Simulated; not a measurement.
# CsBr: optical response by level, part 3 of 3

Aim: the dielectric function of CsBr in the independent-particle picture, and how it depends on the functional and on the gap. The runs, in order: HSE06 for the gap; optics with PBE on 4×4×4; optics with r2SCAN on 4×4×4; optics with PBE and scissors to the HSE06 gap on 4×4×4; optics with PBE with spin-orbit coupling on 4×4×4.

Plane waves, PAW; no local fields, no excitons; no spin-orbit coupling unless a run is so named. Earlier steps stand in the parts before.

### Step 6. Optics, PBE with spin-orbit coupling

The COD entry's cell or inner coordinates are ideal or old and differ from later refinements, so a difference from it is no clean test against experiment.

The input, input.yaml:

```yaml
crystal:
  lattice:
    - [4.3196005605, 0.0, 0.0]
    - [0.0, 4.3196005605, 0.0]
    - [0.0, 0.0, 4.3196005605]
  atoms:
    - { symbol: Cs, position: [0.0, 0.0, 0.0] }
    - { symbol: Br, position: [0.5, 0.5, 0.5] }
kpoints:
  mp_grid: { grid: [4, 4, 4] }
hamiltonian:
  xc: pbe
scf:
  occupations: { method: fixed }
  n_extra_bands: 24
magnetization:
  noncollinear: true
  spin_orbit: true
output:
  optics: { e_range: [0, 19], de: 0.05, sigma: 0.1, bands: scf }
  write_density: true
  write_potential: true
  elf: true
  volumetric_format: npy
```

On the command line:

```console
> dft run input.yaml --threads 4 --pin off --max-ram 3686MiB --backend cpu --events-out ev --progress --plain --runs-dir out
```

Output:

```text
Warning: RAYON_NUM_THREADS=4 ignored (pool sized by the plan → 4); use --threads N
scf.n_extra_bands = 24 over 16 filled bands (N_el = 16.0): the run solves 40 bands
Engine: dft, aarch64-unknown-linux-gnu
Pseudopotentials: kind: paw_fr
Pseudopotential: Cs, paw_fr, valence charge 9, recommended cutoff 420 eV (normal), Cs.paw#standard-fr
Pseudopotential: Br, paw_fr, valence charge 7, recommended cutoff 420 eV (normal), Br.paw#standard-fr
Functional definition: PBE
  parameter kappa = 0.804
  parameter beta = 0.06672455060314922
  exchange = pbe_x(kappa = kappa, mu = beta*pi^2/3)
  correlation = pbe_c(beta = beta)
non-collinear run that drives no moment, with spin-orbit: no starting moment large enough to seed its density (crystal.atoms[].spin), no starting occupations that ask for one, no magnetisation constraint and no magnetic field, so the semilocal B_xc is pinned to zero
Crystal: 2 atoms, lattice volume = 80.599 Å³
Basis set: ecut = 420 eV, 1575 PW (Γ)
Bands: 40, of which v1, the nominal top of the filled ones, is band 16 counted from 1 (15 counted from 0)
Symmetry: 48 space group operations + 48 with time reversal
Magnetic group: BNS 221.93 (UNI 1595), of the structure as read, at distance tolerance 4.3e-5 Å
k-points: 10 of 64
Projection manifold: j_resolved (fully-relativistic pseudo-atomic orbitals)
Non-local potential: Cs, projectors of the file, l = 0: 3, l = 1: 4, l = 2: 4, l = 3: 4
Non-local potential: Br, projectors of the file, l = 0: 2, l = 1: 4, l = 2: 4
PAW form: soft (Blöchl's): semilocal exchange-correlation on the pseudo side does not see the compensation charge
PAW one-centre angular grid: Cs, 194 points (default); XC on 64 Gauss nodes
PAW one-centre angular grid: Br, 110 points (default); XC on 64 Gauss nodes
Initial density: superposition of atomic densities (chi_scale 0.1, normalization cell, long waves kept (reshape's long-wave potential 0.00 eV rms))
Initial wavefunctions: pseudopotential atomic-orbital guess
Functional: x = pbe(κ = 0.804, μ = 0.2195149727645171), c = pbe(β = 0.06672455060314922)
SCF iter   1: F=—  HF=-8462.549357 eV  |F-HF|=—  |Δ(HF+E_count)|=         —  Δρ=2.61e-2  dr2=1.22e0  dr2_m=0.00e0 (ungated)  ethr=3.10e-3  |M|=0.00e0 ∫|m|=0.00e0 μB  |m|>n=0.0e0 m-floor=0.0e0 τ_xc=0.0e0  β_m=0.30  ⟨swp⟩=5.2  Hψ=767  notcnv=0  defer=190
preconditioner: auto → Resta (q_TF=auto, 2.084 Å⁻¹)  ε∞=2.1  [insulator: Δε(μ)=3.161 eV  Ē_g=14.592 eV  n_scr=18 (ndim 8)  ℏωp=15.5 eV  f_vac=0.000  ε∞_Penn≈2.1]
spin=Noncollinear: Resta preconditioning applied to the charge; magnetization (m_x, m_y, m_z) channels mix plain (no charge-response kernel on spin).
SCF iter   2: F=—  HF=-8462.220737 eV  |F-HF|=—  |Δ(HF+E_count)|=   3.29e-1  Δρ=1.39e-2  dr2=3.72e-1  dr2_m=0.00e0 (ungated)  ethr=3.10e-3  |M|=0.00e0 ∫|m|=0.00e0 μB  |m|>n=0.0e0 m-floor=0.0e0 τ_xc=0.0e0  β_m=0.48  ⟨swp⟩=2.0  Hψ=259  notcnv=0  defer=198
SCF iter   3: F=—  HF=-8462.085515 eV  |F-HF|=—  |Δ(HF+E_count)|=   1.35e-1  Δρ=3.18e-3  dr2=1.30e-2  dr2_m=0.00e0 (ungated)  ethr=2.32e-3  |M|=0.00e0 ∫|m|=0.00e0 μB  |m|>n=0.0e0 m-floor=0.0e0 τ_xc=0.0e0  β_m=0.74  ⟨swp⟩=3.6  Hψ=261  notcnv=0  defer=194
SCF iter   4: F=—  HF=-8462.086946 eV  |F-HF|=—  |Δ(HF+E_count)|=   1.43e-3  Δρ=5.21e-4  dr2=2.30e-4  dr2_m=0.00e0 (ungated)  ethr=8.11e-5  |M|=0.00e0 ∫|m|=0.00e0 μB  |m|>n=0.0e0 m-floor=0.0e0 τ_xc=0.0e0  β_m=0.76  ⟨swp⟩=2.1  Hψ=336  notcnv=0  defer=196
SCF iter   5: F=—  HF=-8462.087274 eV  |F-HF|=—  |Δ(HF+E_count)|=   3.28e-4  Δρ=1.80e-4  dr2=3.57e-5  dr2_m=0.00e0 (ungated)  ethr=1.44e-6  |M|=0.00e0 ∫|m|=0.00e0 μB  |m|>n=0.0e0 m-floor=0.0e0 τ_xc=0.0e0  β_m=0.88  ⟨swp⟩=2.0  Hψ=213  notcnv=0  defer=196
SCF iter   6: F=—  HF=-8462.087325 eV  |F-HF|=—  |Δ(HF+E_count)|=   5.07e-5  Δρ=2.86e-5  dr2=6.29e-7  dr2_m=0.00e0 (ungated)  ethr=2.23e-7  |M|=0.00e0 ∫|m|=0.00e0 μB  |m|>n=0.0e0 m-floor=0.0e0 τ_xc=0.0e0  β_m=0.94  ⟨swp⟩=2.0  Hψ=204  notcnv=0  defer=196
SCF iter   7: F=—  HF=-8462.087323 eV  |F-HF|=—  |Δ(HF+E_count)|=   1.36e-6  Δρ=3.78e-6  dr2=1.23e-8  dr2_m=0.00e0 (ungated)  ethr=3.93e-9  |M|=0.00e0 ∫|m|=0.00e0 μB  |m|>n=0.0e0 m-floor=0.0e0 τ_xc=0.0e0  β_m=0.97  ⟨swp⟩=2.0  Hψ=191  notcnv=0  defer=178
SCF iter   8: F=—  HF=-8462.087323 eV  |F-HF|=—  |Δ(HF+E_count)|=   7.53e-9  Δρ=3.77e-7  dr2=8.77e-11  dr2_m=0.00e0 (ungated)  ethr=7.71e-11  |M|=0.00e0 ∫|m|=0.00e0 μB  |m|>n=0.0e0 m-floor=0.0e0 τ_xc=0.0e0  β_m=0.99  ⟨swp⟩=2.1  Hψ=190  notcnv=0  defer=178
SCF iter   9: F=-8462.087323 eV  HF=-8462.087323 eV  |F-HF|=5.46e-12  |Δ(HF+E_count)|=  1.93e-10  Δρ=3.66e-8  dr2=9.21e-13  dr2_m=0.00e0 (ungated)  ethr=1.00e-12  |M|=0.00e0 ∫|m|=0.00e0 μB  |m|>n=0.0e0 m-floor=0.0e0 τ_xc=0.0e0  ⟨swp⟩=16.5  Hψ=1709  notcnv=0
SCF 1 converged in 9 iterations: F = -8462.087323 eV  dr2 = 9.21e-13
Optics k sum: 0 of 10 k-points
[...]
SCF converged after 9 iterations
Magnetization: |M| = 0.0000 μB,  M = (+0.0000, +0.0000, +0.0000) μB
Absolute magnetization: 0.0000 μB (∫|m|)
  site 0: m = (+0.0000, +0.0000, +0.0000) μB, |m| = 0.0000 μB  (R = 1.54 Å)
  site 1: m = (+0.0000, +0.0000, +0.0000) μB, |m| = 0.0000 μB  (R = 1.54 Å)
Free energy (F): -8462.087323 eV
Harris-Foulkes:  -8462.087323 eV  (|F-HF|=5.46e-12)
Internal energy: -8462.087323 eV  (E = F + TS)
E sigma→0 (E₀):  -8462.087323 eV
Fermi energy:    3.078551 eV
--- Per-component energies (eV) ---
  E_band       = -60.367391
  E_kinetic    = 276.971353
  E_local      = -423.180166  (includes V_loc(G=0)·N_el)
  E_nonlocal   = 100.263113
  E_hartree    = 124.809679
  E_xc         = -439.920373
  E_vxc        = -231.474563  (∫ρ·V_xc dr)
  E_paw        = -7317.823451  (= ΣΔE_a)
  E_vpaw       = -32.566478  (= ΣTr[D̂ρ^β])
  E_aug_tail   = -0.000002  (compensation charges beyond the density's cutoff)
  E_ewald      = -783.207478
  E_smearing   = -0.000000  (= −TS)
  E_closure    = -0.000000  (closes the sum)
  Σ components = -8462.087323   (vs F -8462.087323, Δ=0.00e0)
--- Band table (eV; the first three rows and the last of 10) ---
  k-point 0: bands = ["-16.8588", "-16.8588", "-9.4281", "-9.4281", "-4.6342", "-4.6342", "-2.9874", "-2.9874", "-2.9874", "-2.9874", "2.5297", "2.5297", "3.0786", "3.0786", "3.0786", "3.0786", "7.3432", "7.3432", "7.8511", "7.8511", "7.8511", "7.8511", "11.9469", "11.9469", "11.9469", "11.9469", "12.0311", "12.0311", "14.9392", "14.9392", "14.9392", "14.9392", "15.7863", "15.7863", "15.7925", "15.7925", "15.7925", "15.7925", "16.2456", "16.2456"]
  k-point 1: bands = ["-16.8344", "-16.8344", "-9.4340", "-9.4340", "-4.6676", "-4.6676", "-3.1066", "-3.1066", "-2.9320", "-2.9320", "2.0866", "2.0866", "2.7177", "2.7177", "2.9725", "2.9725", "8.2256", "8.2256", "8.6168", "8.6168", "9.0528", "9.0528", "11.6792", "11.6792", "11.7506", "11.7506", "12.2646", "12.2646", "12.5170", "12.5170", "14.5916", "14.5916", "14.7774", "14.7774", "15.0949", "15.0949", "16.0405", "16.0405", "16.3613", "16.3613"]
  k-point 2: bands = ["-16.8098", "-16.8098", "-9.4420", "-9.4420", "-4.7079", "-4.7079", "-3.1950", "-3.1950", "-2.8747", "-2.8747", "1.5877", "1.5877", "2.5845", "2.5845", "2.8615", "2.8615", "8.8342", "8.8342", "10.1084", "10.1084", "10.5371", "10.5371", "11.0561", "11.0561", "11.6635", "11.6635", "11.7721", "11.7721", "12.6779", "12.6779", "13.4804", "13.4804", "13.6001", "13.6001", "14.5426", "14.5426", "15.2754", "15.2754", "15.2962", "15.2962"]
  k-point 9: bands = ["-16.7279", "-16.7279", "-9.2587", "-9.2587", "-4.9545", "-4.9545", "-3.3998", "-3.3998", "-3.3998", "-3.3998", "1.5285", "1.5285", "1.9028", "1.9028", "1.9028", "1.9028", "11.0272", "11.0272", "11.1845", "11.1845", "11.1845", "11.1845", "11.5651", "11.5651", "12.1298", "12.1298", "12.1298", "12.1298", "14.1603", "14.1603", "14.1603", "14.1603", "15.8422", "15.8422", "16.3834", "16.3834", "17.4042", "17.4042", "17.4042", "17.4042"]
```

Run time: 12 s. Hardware: 4 threads of Arm Neoverse V2, shared host; peak memory 0.78 GiB.

From the head of optics.tsv:

```
# eps_inf(xx yy zz) = 3.194153 3.194153 3.194153
# eps_inf_bands = summed_by_request
# eps_inf_summed_bands(xx yy zz) = 3.194153 3.194153 3.194153
# eps2_relative_error = 0.0043
# eps_inf_relative_error = 0.0037
# f_sum_n_eff(xx yy zz) = 12.974708 12.974708 12.974708 of n_electrons = 16.000000
# n_bands = 40
# valid_up_to_ev = 12.134661
# least_direct_gap_ev = 4.264607e0 at k(fractional) = 0.000000 0.000000 0.000000, k_point = 0, channel = 0, bands = 15 16 (counted from 0)
```

The dielectric function from optics.tsv (isotropic), one row in 6 (narrow peaks fall between the rows), cut at 12.1 eV, above which the bands summed leave lines out:

```tsv
E (eV)	ε₂ xx	ε₁ xx
4.05	0.00	4.16
4.35	0.14	4.54
4.65	0.32	4.80
4.95	0.66	5.17
5.25	0.95	5.56
5.55	1.84	6.21
5.85	3.06	6.30
6.15	5.14	5.77
6.45	5.24	3.55
6.75	4.78	1.62
7.05	3.33	1.91
7.35	3.09	2.16
7.65	3.05	2.17
7.95	4.35	3.13
8.25	5.17	1.90
8.55	3.79	-0.73
8.85	2.39	-0.57
9.15	1.64	0.36
9.45	1.56	0.32
9.75	1.09	0.80
10.05	1.03	1.23
10.35	0.95	1.55
10.65	0.90	2.14
10.95	1.43	2.80
11.25	2.03	3.07
11.55	3.06	3.23
11.85	4.15	1.85
```

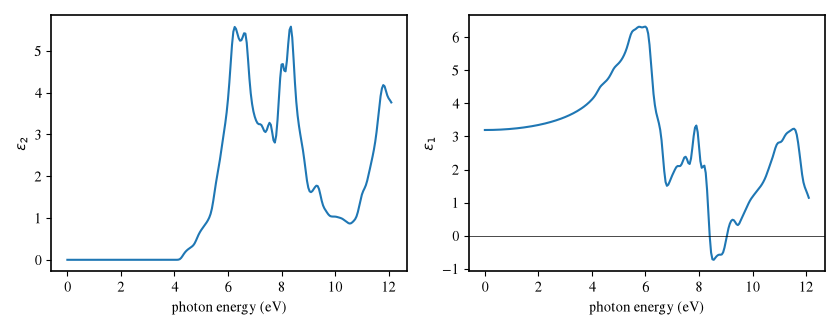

Imaginary (left) and real part (right) of the dielectric function.

Tallest peaks of ε₂ in the range shown: 5.6 at 6.25 eV, 5.4 at 6.60 eV, 5.6 at 8.35 eV.

### Step 7. The levels side by side

| level | mesh | least direct gap on the mesh (eV) | ε∞ | tallest peak of ε₂ | time |
| --- | --- | --- | --- | --- | --- |
| PBE | 4×4×4 | 4.44 | 3.31 | 6.1 at 8.35 eV | 4 s |
| r2SCAN | 4×4×4 | 5.20 | 3.06 | 5.7 at 8.95 eV | 6 s |
| PBE + 1.17 eV scissors | 4×4×4 | 5.61 | 3.04 | 6.1 at 9.50 eV | 4 s |
| PBE with spin-orbit coupling | 4×4×4 | 4.26 | 3.19 | 5.6 at 8.35 eV (complete to 12.1 eV) | 12 s |

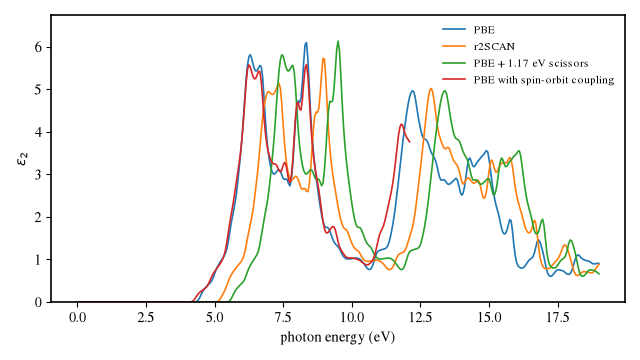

ε₂ by level.

### Step 8. Summary of results

What follows sums up all 3 parts.

```
                                        quantity                                 value
                                         ε∞, PBE                                  3.31
                                      ε∞, r2SCAN                                  3.06
                      ε∞, PBE + 1.17 eV scissors                                  3.04
                ε∞, PBE with spin-orbit coupling                                  3.19
                         tallest peak of ε₂, PBE                        6.1 at 8.35 eV
                      tallest peak of ε₂, r2SCAN                        5.7 at 8.95 eV
      tallest peak of ε₂, PBE + 1.17 eV scissors                        6.1 at 9.50 eV
tallest peak of ε₂, PBE with spin-orbit coupling  5.6 at 8.35 eV (complete to 12.1 eV)
                                HSE06 direct gap                               5.61 eV
```

In words: PBE + 1.17 eV scissors has the widest direct gap (5.61 eV) and PBE with spin-orbit coupling the narrowest (4.26 eV); ε∞ is 3.04 and 3.19; the spin-orbit run sums fewer bands, so its ε∞ isn't like for like. Spin-orbit coupling moves the direct gap by -0.18 eV; ε∞ doesn't compare between these two runs, as the bands summed differ. Local fields and excitons are left out: both change ε∞, and without excitons the onset lacks its lines.
